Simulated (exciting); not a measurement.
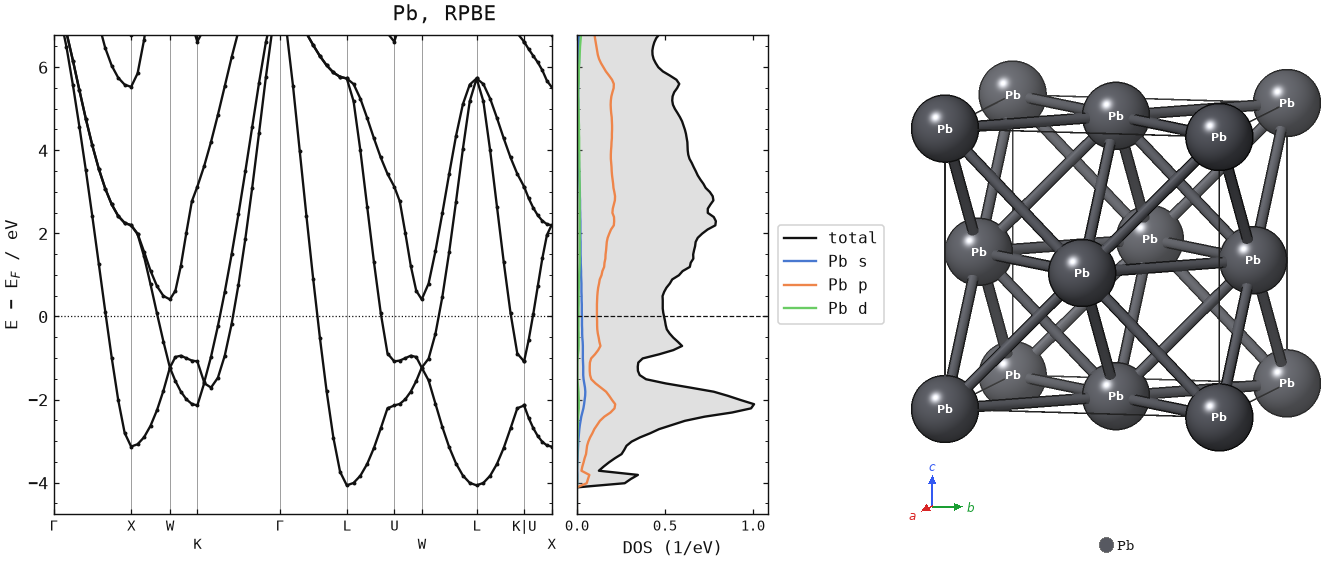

Band structure and density of states, beside the structure. Energies are counted from the Fermi level. The partial curves are projected inside the muffin-tin spheres; the rest of the total lies in parts that aren't drawn and between the spheres.

This input was run:

```xml
<input>
  <title>Pb</title>
  <structure speciespath="./" tshift="false">
    <crystal scale="1">
      <basevect>0.000000000000 4.677109952971 4.677109952971</basevect>
      <basevect>4.677109952971 0.000000000000 4.677109952971</basevect>
      <basevect>4.677109952971 4.677109952971 0.000000000000</basevect>
    </crystal>
    <species speciesfile="Pb.xml" rmt="2.3">
      <atom coord="0.000000000000 0.000000000000 0.000000000000"/>
    </species>
  </structure>
  <groundstate do="fromscratch" ngridk="9 9 9" rgkmax="9" gmaxvr="14" lmaxapw="10" lmaxmat="10" lmaxvr="8" stype="Fermi Dirac" swidth="0.00183747" nempty="8" ValenceRelativity="iora*" epsengy="1e-05" epspot="1e-05" maxscl="60" outputlevel="normal">
    <libxc exchange="XC_GGA_X_RPBE" correlation="XC_GGA_C_PBE"/>
  </groundstate>
  <properties>
    <bandstructure>
      <plot1d>
        <path steps="80">
          <point coord="0 0 0" label="G"/>
          <point coord="0.5 0 0.5" label="X"/>
          <point coord="0.5 0.25 0.75" label="W"/>
          <point coord="0.375 0.375 0.75" label="K"/>
          <point coord="0 0 0" label="G"/>
          <point coord="0.5 0.5 0.5" label="L"/>
          <point coord="0.625 0.25 0.625" label="U"/>
          <point coord="0.5 0.25 0.75" label="W"/>
          <point coord="0.5 0.5 0.5" label="L"/>
          <point coord="0.375 0.375 0.75" label="K" breakafter="true"/>
          <point coord="0.625 0.25 0.625" label="U"/>
          <point coord="0.5 0 0.5" label="X"/>
        </path>
      </plot1d>
    </bandstructure>
    <dos nwdos="300" winddos="-0.6 0.5" inttype="tetra" ngrdos="100" nsmdos="1" lmirep="true"/>
  </properties>
</input>
```

System: fcc Pb, space group Fm-3m, 1 atom in the primitive cell.

Computed with exciting sodium: RPBE, all-electron LAPW+lo, shipped species files, valence relativity iora*, no spin polarisation, no spin-orbit coupling, 9×9×9 k mesh, Fermi-Dirac smearing of 0.05 eV.

Is there a gap at the Fermi level?

A metal: 2 bands cross the Fermi level along this path.

Which levels at X lie nearest to the Fermi level?

At X the nearest levels lie 3.13 eV below and 2.19 eV above the Fermi level.

What is the density of states at the Fermi level?

The density of states at the Fermi level is about 0.5 per eV and cell (mean within 0.25 eV).

Spin-orbit coupling is left out, which matters for Pb. Bands are joined in order of energy, so crossings between the computed points show as kinks or gaps.

Timing: the RPBE band structure behind this took 31 s (wall time) on one thread of Arm Neoverse V2. Command: `OMP_NUM_THREADS=1 exciting_smp`. The host was shared, so the time is rough.
